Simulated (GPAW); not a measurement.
# CsH (Pm-3m) in GPAW: reference runs

Aim: a first look at CsH with PBE, on the cell as given and on a disturbed one.

Program: GPAW 26.7.0. These are calculated values, not measurements. Logs are shortened: lines on timing, memory, paths and dates and some standing lists are left out, and cuts for length are marked. The log counts tension as positive stress, the text compression.

## Step 1: The crystal as given

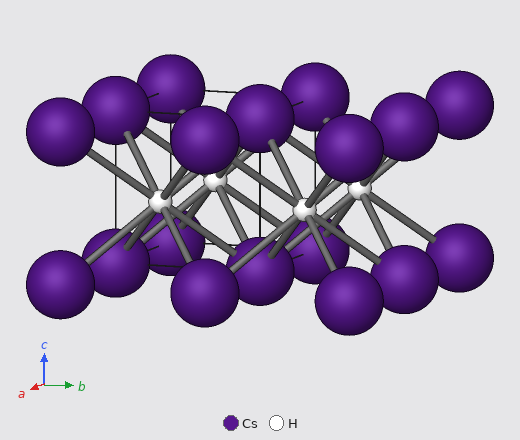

The structure, seen slightly off an axis (caesium purple, hydrogen white).

The cell comes from a database or a generator and needn't be the stable form of this composition.

## Step 2: Single point, PBE

File run.py:

```python
from ase import Atoms
from ase.dft.bandgap import bandgap
from ase.io import write
from ase.units import GPa
from gpaw import GPAW, PW

atoms = Atoms(['Cs', 'H'],
              cell=[[3.81840854, 0.0, 0.0],
                    [0.0, 3.81840854, 0.0],
                    [0.0, 0.0, 3.81840854]],
              scaled_positions=[[0.0, 0.0, 0.0],
                                [0.5, 0.5, 0.5]],
              pbc=True)

calc = GPAW(mode=PW(600),
            xc='PBE',
            kpts={'size': (7, 7, 7), 'gamma': True},
            occupations={'name': 'fermi-dirac', 'width': 0.05},
            nbands=13,
            convergence={'density': 1e-05, 'energy': 1e-05},
            maxiter=150,
            txt='gpaw.txt')
atoms.calc = calc
energy = atoms.get_potential_energy()
forces = atoms.get_forces()
stress = atoms.get_stress()
calc.write('gs.gpw')
write('result.traj', atoms)
print(f'Energy: {energy:.6f} eV')
print('Forces (eV/A):')
print(forces.round(4))
print('Stress (GPa):', (stress / GPa).round(3))
print('Fermi level:', round(calc.get_fermi_level(), 4), 'eV')
print(f'Gap: {bandgap(calc)[0]:.4f} eV, direct: {bandgap(calc, direct=True)[0]:.4f} eV')
```

Potentials or basis: GPAW PAW data sets (gpaw-data 1.2.1), pw.

On the command line:

```bash
> OMP_NUM_THREADS=1 python run.py
```

gpaw.txt:

```text
__  _  _
 | _ |_)|_||  |
 |__||  | ||/\| - 26.7.0

Input parameters:
  mode=PW(ecut=600.0),
  convergence={'density': 1e-05, 'energy': 1e-05},
  kpts=MonkhorstPack(size=(7, 7, 7), gamma=True),
  maxiter=150,
  nbands=13,
  occupations=Occupations(name='fermi-dirac', width=0.05),
  xc=XC(name='PBE')

Diagonalizing LCAO Hamiltonian
Converting LCAO to pw mode
   .--------.
  /|        |
 * |        |
 | |   H    |
 | |        |
 | .--------.
 |/        /
 Cs-------*

Atoms  # Å, Bohr magnetons
|   | symbol |        x |        y |        z |    initial magnetic moments |
|---|--------|----------|----------|----------|-----------------------------|
| 0 |     Cs | 0.000000 | 0.000000 | 0.000000 | ( 0.0000,  0.0000,  0.0000) |
| 1 |      H | 1.909204 | 1.909204 | 1.909204 | ( 0.0000,  0.0000,  0.0000) |

Unit cell  # Å
| periodic |        x |        y |        z |  lengths |    angles |
|----------|----------|----------|----------|----------|-----------|
|      yes | 3.818409 | 0.000000 | 0.000000 | 3.818409 | 90.000000 |
|      yes | 0.000000 | 3.818409 | 0.000000 | 3.818409 | 90.000000 |
|      yes | 0.000000 | 0.000000 | 3.818409 | 3.818409 | 90.000000 |

Number of symmetries: 48
Symmetry operations  # r_c * U_cc + t_c -> r_c
|    | kind |            matrix            |
|----|------|------------------------------|
|  0 |  E   |  1, 0, 0,  0, 1, 0,  0, 0, 1 |
|  1 |  σ   |  1, 0, 0,  0, 1, 0,  0, 0,-1 |
|  2 |  σ   |  1, 0, 0,  0, 0, 1,  0, 1, 0 |
|  3 |  C4  |  1, 0, 0,  0, 0, 1,  0,-1, 0 |
|  4 |  C4  |  1, 0, 0,  0, 0,-1,  0, 1, 0 |
|  5 |  σ   |  1, 0, 0,  0, 0,-1,  0,-1, 0 |
|  6 |  σ   |  1, 0, 0,  0,-1, 0,  0, 0, 1 |
|  7 |  C2  |  1, 0, 0,  0,-1, 0,  0, 0,-1 |
|  8 |  σ   |  0, 1, 0,  1, 0, 0,  0, 0, 1 |
|  9 |  C2  |  0, 1, 0,  1, 0, 0,  0, 0,-1 |
| 10 |  C3  |  0, 1, 0,  0, 0, 1,  1, 0, 0 |
| 11 |  S6  |  0, 1, 0,  0, 0, 1, -1, 0, 0 |
| 12 |  S6  |  0, 1, 0,  0, 0,-1,  1, 0, 0 |
| 13 |  C3  |  0, 1, 0,  0, 0,-1, -1, 0, 0 |
| 14 |  C4  |  0, 1, 0, -1, 0, 0,  0, 0, 1 |
| 15 |  S4  |  0, 1, 0, -1, 0, 0,  0, 0,-1 |
| 16 |  C3  |  0, 0, 1,  1, 0, 0,  0, 1, 0 |
| 17 |  S6  |  0, 0, 1,  1, 0, 0,  0,-1, 0 |
| 18 |  σ   |  0, 0, 1,  0, 1, 0,  1, 0, 0 |
| 19 |  C4  |  0, 0, 1,  0, 1, 0, -1, 0, 0 |
| 20 |  C2  |  0, 0, 1,  0,-1, 0,  1, 0, 0 |
| 21 |  S4  |  0, 0, 1,  0,-1, 0, -1, 0, 0 |
| 22 |  S6  |  0, 0, 1, -1, 0, 0,  0, 1, 0 |
| 23 |  C3  |  0, 0, 1, -1, 0, 0,  0,-1, 0 |
| 24 |  S6  |  0, 0,-1,  1, 0, 0,  0, 1, 0 |
| 25 |  C3  |  0, 0,-1,  1, 0, 0,  0,-1, 0 |
| 26 |  C4  |  0, 0,-1,  0, 1, 0,  1, 0, 0 |
| 27 |  σ   |  0, 0,-1,  0, 1, 0, -1, 0, 0 |
| 28 |  S4  |  0, 0,-1,  0,-1, 0,  1, 0, 0 |
| 29 |  C2  |  0, 0,-1,  0,-1, 0, -1, 0, 0 |
| 30 |  C3  |  0, 0,-1, -1, 0, 0,  0, 1, 0 |
| 31 |  S6  |  0, 0,-1, -1, 0, 0,  0,-1, 0 |
| 32 |  C4  |  0,-1, 0,  1, 0, 0,  0, 0, 1 |
| 33 |  S4  |  0,-1, 0,  1, 0, 0,  0, 0,-1 |
| 34 |  S6  |  0,-1, 0,  0, 0, 1,  1, 0, 0 |
| 35 |  C3  |  0,-1, 0,  0, 0, 1, -1, 0, 0 |
| 36 |  C3  |  0,-1, 0,  0, 0,-1,  1, 0, 0 |
| 37 |  S6  |  0,-1, 0,  0, 0,-1, -1, 0, 0 |
| 38 |  σ   |  0,-1, 0, -1, 0, 0,  0, 0, 1 |
| 39 |  C2  |  0,-1, 0, -1, 0, 0,  0, 0,-1 |
| 40 |  σ   | -1, 0, 0,  0, 1, 0,  0, 0, 1 |
| 41 |  C2  | -1, 0, 0,  0, 1, 0,  0, 0,-1 |
| 42 |  C2  | -1, 0, 0,  0, 0, 1,  0, 1, 0 |
| 43 |  S4  | -1, 0, 0,  0, 0, 1,  0,-1, 0 |
| 44 |  S4  | -1, 0, 0,  0, 0,-1,  0, 1, 0 |
| 45 |  C2  | -1, 0, 0,  0, 0,-1,  0,-1, 0 |
| 46 |  C2  | -1, 0, 0,  0,-1, 0,  0, 0, 1 |
| 47 |  i   | -1, 0, 0,  0,-1, 0,  0, 0,-1 |

BZ-sampling:
  Number of BZ points: 343
  Number of IBZ points: 20

  Monkhorst-Pack size: [7, 7, 7]
  Monkhorst-Pack shift: [0, 0, 0]

K-points  # in reciprocal-cell coordinates
|     |                                coordinates |     weight |
|-----|--------------------------------------------|------------|
|   0 | (  0.00000000,   0.00000000,   0.00000000) | 0.00291545 |
|   1 | (  0.14285714,   0.00000000,   0.00000000) | 0.01749271 |
|   2 | (  0.14285714,   0.14285714,   0.00000000) | 0.03498542 |
|   3 | (  0.14285714,   0.14285714,   0.14285714) | 0.02332362 |
|   4 | (  0.28571429,   0.00000000,   0.00000000) | 0.01749271 |
|   5 | (  0.28571429,   0.14285714,   0.00000000) | 0.06997085 |
|   6 | (  0.28571429,   0.14285714,   0.14285714) | 0.06997085 |
|   7 | (  0.28571429,   0.28571429,   0.00000000) | 0.03498542 |
|   8 | (  0.28571429,   0.28571429,   0.14285714) | 0.06997085 |
|   9 | (  0.28571429,   0.28571429,   0.28571429) | 0.02332362 |
| ... |                                            |            |
|  19 | (  0.42857143,   0.42857143,   0.42857143) | 0.02332362 |

Plane wave coefficients: 1873
Cutoff: 600.0 eV

Spin-components: 1 (collinear spins)
Bands:           13
Projectors:      8
Spin-degeneracy: 2
Datatype:        complex128

Density:
  Valence electrons: 10.0
  Components: 1
  Grid points: [24 24 24]
  Charge: 0.0  # |e|

Potential:
  Grid points: [24 24 24]

species:
  Cs:
    name:    Caesium
    Z:       55.0
    valence: 9
    core:    46
    charge:  0.0  # [|e|]
    compensation charges:
      type: gauss
      rc: 0.33  # [Å]
      lmax: 2
    cutoffs:
      filter: 2.06  # [Å]
      core: 2.51  # [Å]
    projectors
    | kind |    occ | energy [eV] | rcut [Å] |
    |------|--------|-------------|----------|
    |   5s |  2.000 |     -26.706 |    1.164 |
    |   6s |  1.000 |      -2.085 |    1.164 |
    |   5p |  6.000 |     -13.523 |    1.058 |
    |    p |        |      13.688 |    1.058 |
    |    d |        |       0.000 |    1.058 |

    Using partial waves for Cs as LCAO basis

  H:
    name:    Hydrogen
    Z:       1.0
    valence: 1
    core:    0
    charge:  0.0  # [|e|]
    compensation charges:
      type: gauss
      rc: 0.15  # [Å]
      lmax: 2
    cutoffs:
      filter: 0.85  # [Å]
      core: 0.53  # [Å]
    projectors
    | kind |    occ | energy [eV] | rcut [Å] |
    |------|--------|-------------|----------|
    |   1s |  1.000 |      -6.494 |    0.476 |
    |    s |        |      20.717 |    0.476 |
    |    p |        |       0.000 |    0.476 |

    Using partial waves for H as LCAO basis

Reference energy: -211812.566648  # eV

eigensolver:
  PPCG
  Converge bands: occupied
  niter=2

density mixing:
  MSR1-Mixer
  Pratt-step length: 0.05
  Maximum mixing coefficient: 0.75
  Old densities: 10
  SVD Regularization: 0.005
  Good broyden scale: 1.0
  Trust region scale: 1.0
  Backstep threshold: 4.0
  History deletion threshold: 6.0
  Fourier metric: weight=20.0, sigma=0.015

occupation numbers:
  Fermi-Dirac:
    width: 0.0500  # eV

poisson solver:
  ecut: 4800.0  # eV

xc functional:
[... 9 lines left out ...]
|iter     | |      energy | eigst |  dens |
|---------|-|-------------|-------|-------|
|iter:   1| |   -5.796047 | -0.77 |       |
|iter:   2| |   -5.561244 | -2.87 | -0.89 |
|iter:   3| |   -4.426040 | -1.58 | -0.93 |
|iter:   4| |   -4.421464 | -3.27 | -1.65 |
|iter:   5| |   -4.422254 | -3.77 | -1.91 |
|iter:   6| |   -4.422268 | -5.12 | -2.84 |
|iter:   7| |   -4.422272c| -6.25 | -3.35 |
|iter:   8| |   -4.422273c| -7.55c| -4.33 |
|iter:   9| |   -4.422273c| -8.25c| -5.24c|

Converged in 9 steps
Energy contributions relative to reference atoms: (reference = -211812.566648)

Energy contributions:
  Kinetic:           4.045085
  Coulomb:          -3.161162
  Zero:             -0.040857
  External:          0.000000
  Xc:               -5.265339
  Entropy:          -0.000000
  Spinorbit:         0.000000
  ----------------------------
  Free energy:      -4.422273
  Extrapolated:     -4.422273

dipole moment: (-21.477625, -21.477625, -21.477625)  # |e|*Ang

Fermi level: 4.620
Eigenvalues  # (at kpt = [0.000, 0.000, 0.000])
| band index |      eig [eV] | occ [0-2] |
|------------|---------------|-----------|
|          0 |       -17.957 |     2.000 |
|          1 |        -4.066 |     2.000 |
|          2 |        -4.066 |     2.000 |
|          3 |        -4.066 |     2.000 |
|          4 |         1.880 |     2.000 |
|          5 |         7.207 |     0.000 |
|          6 |         7.207 |     0.000 |
|          7 |        11.005 |     0.000 |
|          8 |        13.271 |     0.000 |
|          9 |        13.271 |     0.000 |
|         10 |        14.186 |     0.000 |
|         11 |        14.208 |     0.000 |
|         12 |        14.208 |     0.000 |

Gap: 3.058 eV
Transition (v -> c):
  (s=0, k=19, n=4, [0.43, 0.43, 0.43]) -> (s=0, k=10, n=5, [0.43, 0.00, 0.00])
Direct/indirect transitions are different
Direct gap: 3.176 eV
Transition at: (s=0, k=19, n=4, [0.43, 0.43, 0.43])

Forces  # eV/Ang
|        x |        y |        z |
|----------|----------|----------|
| -0.00000 | -0.00000 | -0.00000 |  # Cs   0
|  0.00000 |  0.00000 |  0.00000 |  # H    1

Stress tensor  # eV/Ang^3
|         x |         y |         z |
|-----------|-----------|-----------|
| -0.002482 |  0.000000 |  0.000000 |
|  0.000000 | -0.002482 |  0.000000 |
|  0.000000 |  0.000000 | -0.002482 |

# Writing to gs.gpw (mode='')
```

It took 7.1 s on 1 thread of Intel Xeon 6975P-C (Granite Rapids), shared host; peak memory 0.15 GiB.

What came out:

| Quantity | Value |
| --- | --- |
| Free energy | -4.4223 eV |
| Pressure | 0.4 GPa |
| Band gap on the k mesh | 3.06 eV, indirect (least direct gap 3.18 eV) |

Levels at points of the mesh, in eV from the valence-band top:
| k point | band 3 | band 4 | band 5 | band 6 | band 7 | band 8 |
| --- | --- | --- | --- | --- | --- | --- |
| (0.00, 0.00, 0.00) | -7.66 | -7.66 | -1.72 | 3.61 | 3.61 | 7.41 |

Caveat: spin-orbit coupling is left out, which moves the levels of the heavy elements; an odd mesh through Γ misses points on the zone boundary, where band edges often lie. Expect the measured gap to be larger: semilocal functionals such as PBE lack the derivative discontinuity.

## Step 3: Single point, PBE (atoms moved at random, drawn with an rms of 0.05 Å)

run.py: that of step 2 with these lines changed.

```diff
@@ -10,4 +10,4 @@
                     [0.0, 0.0, 3.81840854]],
-              scaled_positions=[[0.0, 0.0, 0.0],
-                                [0.5, 0.5, 0.5]],
+              scaled_positions=[[-0.016486, -0.000186, -0.004765],
+                                [0.503238, 0.493458, 0.505377]],
               pbc=True)
```

Potentials or basis: GPAW PAW data sets (gpaw-data 1.2.1), pw.

On the command line:

```bash
> OMP_NUM_THREADS=1 python run.py
```

gpaw.txt:

```text
__  _  _
 | _ |_)|_||  |
 |__||  | ||/\| - 26.7.0

Input parameters:
  mode=PW(ecut=600.0),
  convergence={'density': 1e-05, 'energy': 1e-05},
  kpts=MonkhorstPack(size=(7, 7, 7), gamma=True),
  maxiter=150,
  nbands=13,
  occupations=Occupations(name='fermi-dirac', width=0.05),
  xc=XC(name='PBE')

Diagonalizing LCAO Hamiltonian
Converting LCAO to pw mode
   .--------Cs
  /|        |
 * |        |
 | |   H    |
 | |        |
 | .--------.
 |/        /
 *--------*

Atoms  # Å, Bohr magnetons
|   | symbol |         x |         y |         z |    initial magnetic moments |
|---|--------|-----------|-----------|-----------|-----------------------------|
| 0 |     Cs | -0.062950 | -0.000710 | -0.018195 | ( 0.0000,  0.0000,  0.0000) |
| 1 |      H |  1.921568 |  1.884224 |  1.929736 | ( 0.0000,  0.0000,  0.0000) |

Unit cell  # Å
| periodic |        x |        y |        z |  lengths |    angles |
|----------|----------|----------|----------|----------|-----------|
|      yes | 3.818409 | 0.000000 | 0.000000 | 3.818409 | 90.000000 |
|      yes | 0.000000 | 3.818409 | 0.000000 | 3.818409 | 90.000000 |
|      yes | 0.000000 | 0.000000 | 3.818409 | 3.818409 | 90.000000 |

Number of symmetries: 1
Symmetry operations  # r_c * U_cc + t_c -> r_c
|   | kind |            matrix            |
|---|------|------------------------------|
| 0 |  E   |  1, 0, 0,  0, 1, 0,  0, 0, 1 |

BZ-sampling:
  Number of BZ points: 343
  Number of IBZ points: 172

  Monkhorst-Pack size: [7, 7, 7]
  Monkhorst-Pack shift: [0, 0, 0]

[... 102 lines left out ...]
    width: 0.0500  # eV

poisson solver:
  ecut: 4800.0  # eV

xc functional:
[... 9 lines left out ...]
|iter     | |      energy | eigst |  dens |
|---------|-|-------------|-------|-------|
|iter:   1| |   -5.794727 | -0.76 |       |
|iter:   2| |   -5.559929 | -2.87 | -0.89 |
|iter:   3| |   -4.424587 | -1.59 | -0.93 |
|iter:   4| |   -4.420048 | -3.28 | -1.65 |
|iter:   5| |   -4.420840 | -3.77 | -1.91 |
|iter:   6| |   -4.420855 | -5.12 | -2.84 |
|iter:   7| |   -4.420860c| -6.25 | -3.35 |
|iter:   8| |   -4.420860c| -7.54c| -4.32 |
|iter:   9| |   -4.420860c| -8.23c| -5.23c|

Converged in 9 steps
Energy contributions relative to reference atoms: (reference = -211812.566648)

Energy contributions:
  Kinetic:           4.068362
  Coulomb:          -3.177009
  Zero:             -0.040863
  External:          0.000000
  Xc:               -5.271350
  Entropy:          -0.000000
  Spinorbit:         0.000000
  ----------------------------
  Free energy:      -4.420860
  Extrapolated:     -4.420860

dipole moment: (19.825500, 21.468939, 20.992913)  # |e|*Ang

Fermi level: 4.616
Eigenvalues  # (at kpt = [0.000, 0.000, 0.000])
| band index |      eig [eV] | occ [0-2] |
|------------|---------------|-----------|
|          0 |       -17.955 |     2.000 |
|          1 |        -4.066 |     2.000 |
|          2 |        -4.065 |     2.000 |
|          3 |        -4.064 |     2.000 |
|          4 |         1.882 |     2.000 |
|          5 |         7.205 |     0.000 |
|          6 |         7.207 |     0.000 |
|          7 |        10.988 |     0.000 |
|          8 |        13.269 |     0.000 |
|          9 |        13.271 |     0.000 |
|         10 |        13.289 |     0.000 |
|         11 |        14.213 |     0.000 |
|         12 |        14.220 |     0.000 |

Gap: 3.066 eV
Transition (v -> c):
  (s=0, k=165, n=4, [0.43, 0.43, -0.43]) -> (s=0, k=21, n=5, [0.00, 0.43, 0.00])
Direct/indirect transitions are different
Direct gap: 3.175 eV
Transition at: (s=0, k=165, n=4, [0.43, 0.43, -0.43])

Forces  # eV/Ang
|        x |        y |        z |
|----------|----------|----------|
|  0.02755 | -0.00900 |  0.01431 |  # Cs   0
| -0.02751 |  0.00899 | -0.01431 |  # H    1

Stress tensor  # eV/Ang^3
|         x |         y |         z |
|-----------|-----------|-----------|
| -0.002632 |  0.000075 | -0.000120 |
|  0.000075 | -0.002594 |  0.000039 |
| -0.000120 |  0.000039 | -0.002601 |

# Writing to gs.gpw (mode='')
```

Run time: 49 s. Hardware: 1 thread of Intel Xeon 6975P-C (Granite Rapids), shared host; peak memory 0.27 GiB.

Results:

| Property | Result |
| --- | --- |
| Free energy | -4.4209 eV |
| Pressure | 0.4 GPa |
| Largest force | 0.032 eV/Å |
| Band gap on the k mesh | 3.07 eV, indirect (least direct gap 3.17 eV) |

Forces in eV/Å, atoms in the order of the input:
```
Cs   0.028 -0.009  0.014
H   -0.028  0.009 -0.014
```

Levels at points of the mesh, in eV from the valence-band top:
```
           k point  band 3  band 4  band 5  band 6  band 7  band 8
(0.00, 0.00, 0.00)   -7.66   -7.66   -1.71    3.61    3.62    7.40
```

Caveat: spin-orbit coupling is left out, which moves the levels of the heavy elements; an odd mesh through Γ misses points on the zone boundary, where band edges often lie.
